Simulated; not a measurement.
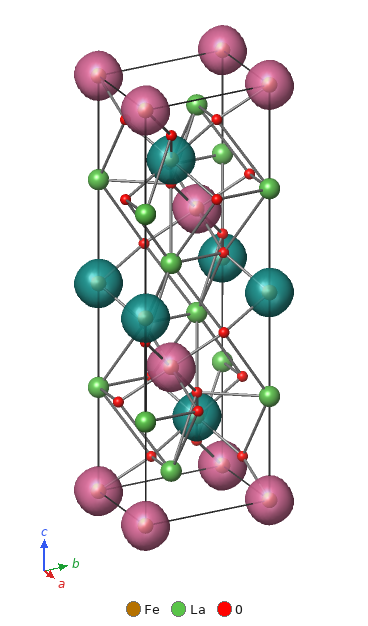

Figure. LaFeO3. Isosurfaces of the spin density (up minus down) at +0.4 (teal) and −0.4 e/Å³ (pink), seen slightly off an axis. Sticks mark near contacts.

Space group R-3c; a cell that goes back to a database of computed crystals (as listed there, or changed since), not necessarily the ambient phase; Hubbard U of 5.3 eV on Fe d only; spin-polarised.

The calculation used DFT PBE+U, scalar-relativistic, plane waves, PAW.

**Where is the spin, and how is it ordered?**

The largest spin moments sit on Fe: +3.9 μB (×3) and −3.9 μB (×3) in one cell of 30 atoms: antiferromagnetic in this solution, which needn't be the ground state, with every nearest magnetic neighbour opposed. The cell of the calculation (10 atoms) carries 0.0 μB of net spin moment.

Time and hardware: the PBE+U cell relaxation behind this (10 atoms in its input) took 28 s of wall time on 8 threads of Intel Xeon 6975P-C (Granite Rapids), with a peak memory of 2.2 GiB. The host was shared, so the time is rough. The program was a development build.
